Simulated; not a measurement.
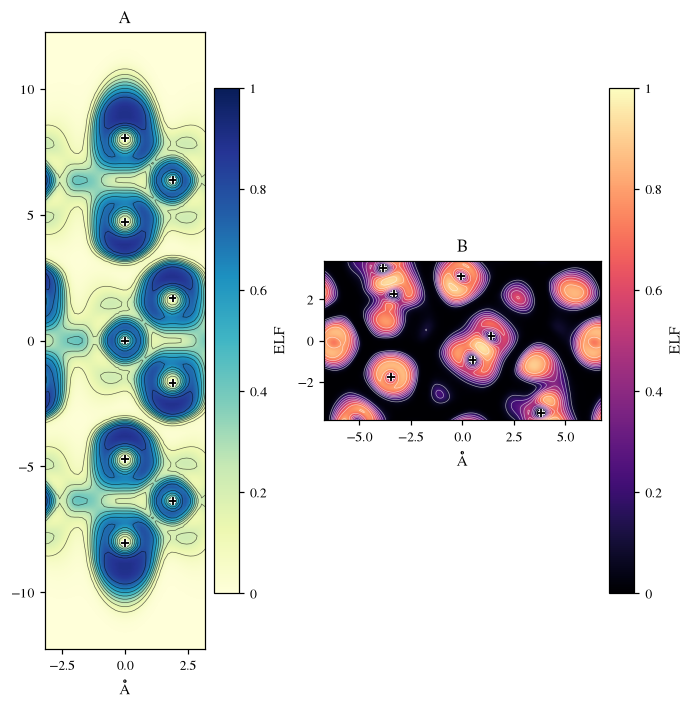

The ELF of 2 systems, each on a plane through atoms (crosses mark nuclei in the plane).

All numbers below come from an electronic-structure code, DFT PBE+D3(BJ), scalar-relativistic, plane waves, PAW.

System 1: C3OF2, the (111) plane of the conventional cell. Space group P2₁/c.

System 2: MoSe2 (slab), the (110) plane of the calculation cell, a cut from vacuum to vacuum. Computed without spin polarisation.

Q: Which map belongs to which system?

A: Panel A is system 2, MoSe2: the plane holds Se and Mo. Mo–Se (2.53 Å): the ELF is about 0.50 at the midpoint. Panel B is system 1, C3OF2: the plane holds C, O and F. C–C (1.35 Å): the ELF peaks at about 0.95 between the atoms; localised, covalent bonding.

Cost: of two timed runs behind this (PBE+D3(BJ) cell relaxation), the shorter took 71 s of wall time and the longer 4.7 min, on 8 threads of Intel Xeon at 2.5 GHz (Skylake/Cascade Lake). Shared hosts; development build.
